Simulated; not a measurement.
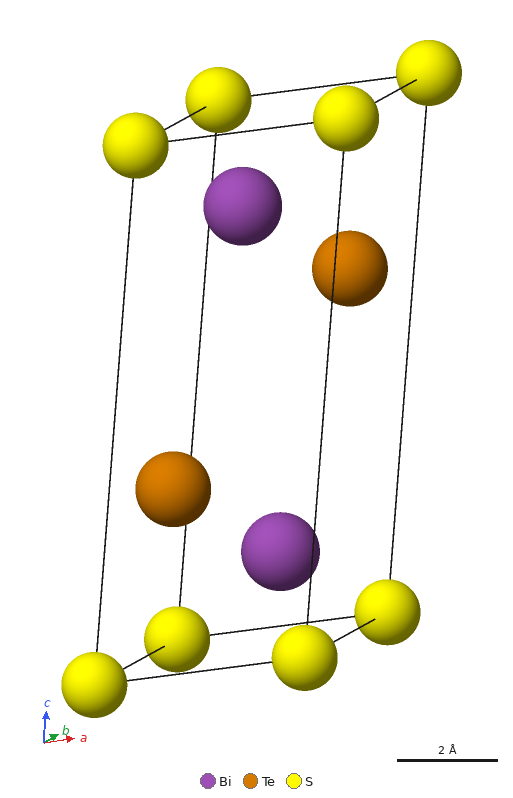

Spheres-only drawing of the structure, looking slightly off an axis. The cell (the run's own, in a reduced setting) is outlined; an atom on or near a face, edge or corner is repeated at each equivalent position.

```xyz
5
Lattice="-2.1480 3.7204 0.0000 -4.2959 0.0000 0.0000 -2.1480 1.2401 10.6271" Properties=species:S:1:pos:R:3 pbc="T T T"
Bi   -4.2959    2.4802    8.8764
Bi   -4.2959    2.4802    1.7507
Te   -6.4439    3.7204    7.0896
Te   -2.1480    1.2401    3.5375
S    -2.1480    1.2401   10.6271
```

Method used: unnamed code, DFT PBE, scalar-relativistic, plane waves, PAW. It ran with a kinetic-energy cutoff of 420 eV, k-points about 0.14 Å⁻¹ apart, Gaussian smearing of 0.02 eV, no spin polarisation.

What charge does Bader's analysis assign to each element?

Bi +0.90 e; Te -0.42 e; S -0.96 e.

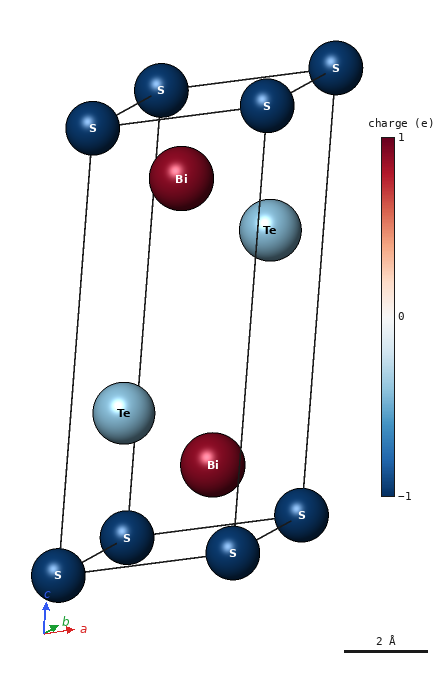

The atoms coloured by those charges.

It goes back to a structure as deposited in the Crystallography Open Database. Earlier steps of the study may have refined or changed the cell and positions. It went into a calculation with the program.

The PBE single point behind this (5 atoms in its input) took 3.9 min (wall time) on one thread of Intel Xeon Platinum 8488C (Sapphire Rapids), with a peak memory of 2.4 GiB. Command: `dft run input.yaml --threads 1 --pin off --max-ram 2560MiB --backend cpu --events-out ev --progress --plain --runs-dir out`. The host was shared, and the program was a development build.
